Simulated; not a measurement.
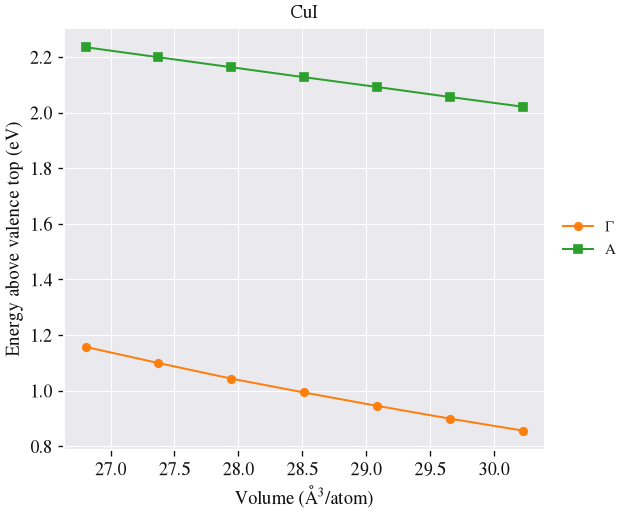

Lowest conduction level at each named k point, counted from the valence-band top at Γ.

System: wurtzite CuI, space group P6_3mc, 4 atoms in the cell. The cell is scaled at fixed shape and fractional positions. At 28.51 Å³/atom, a = 4.310 Å, c = 7.090 Å (hexagonal axes). PBEsol, built-in PAW, no spin polarisation, no spin-orbit coupling, 7×7×4 k mesh, 420 eV cutoff.

Q: How does each level move from 26.80 Å³/atom to 30.23 Å³/atom?

A: Γ falls by 0.30 eV and A falls by 0.22 eV.

Q: Which of these conduction levels is lowest, and does that change?

A: The lowest is the one at Γ, over the whole range, so among these points the gap stays direct.

Q: What are the deformation potentials dE/d ln V?

A: Straight lines against ln V have slopes of −2.5 eV at Γ and −1.8 eV at A.

The values:
| volume | Γ (eV) | A (eV) |
| --- | --- | --- |
| 26.80 Å³/atom | 1.16 | 2.23 |
| 27.37 Å³/atom | 1.10 | 2.20 |
| 27.94 Å³/atom | 1.04 | 2.16 |
| 28.51 Å³/atom | 0.99 | 2.13 |
| 29.09 Å³/atom | 0.95 | 2.09 |
| 29.66 Å³/atom | 0.90 | 2.06 |
| 30.23 Å³/atom | 0.86 | 2.02 |

Spin-orbit coupling is left out, which matters for I. The PAW data sets were made with another functional. LDA, GGA and most meta-GGA functionals understate gaps. The usual form of CuI is zincblende.

Wall-clock times with 4 atoms in the input: PBEsol single point (6 runs), 7.4 to 11 s each on one thread of Intel Xeon at 2.3 GHz; PBEsol band structure, 26 s on 2 threads of Intel Xeon at 2.7 GHz. The times give a sense of scale, and aren't a controlled comparison. The hosts were shared, and the program was a development build.
